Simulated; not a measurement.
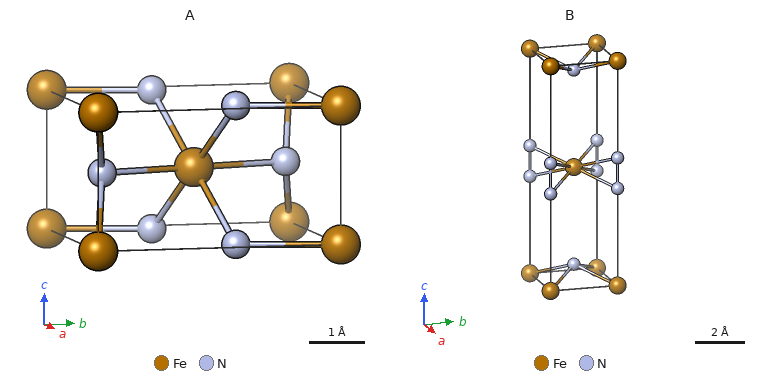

Two structures of FeN2, each relaxed to rest (conventional cells in solid outline, small ones repeated, not to one scale). Method: DFT PBE, scalar-relativistic, plane waves, PAW, with collinear spins.

> Which structures are these?

A: 6 atoms a cell on a primitive orthorhombic lattice, Pnnm. B: 6 atoms a cell on a body-centred tetragonal lattice, I4/mmm.

> Which form lies lower?

A is lower, by 660 meV/atom at this level of theory (energies at zero smearing). Volumes: A 7.7, B 13.3 Å³/atom.

One or both may be structure types tried for this composition rather than known phases.

Of two timed runs behind this (PBE cell relaxation), the shorter needed 3 min of wall time and the longer 7.6 min, on one thread of Arm Neoverse V2 or Intel Xeon Platinum 8375C (Ice Lake). Shared hosts; development build.
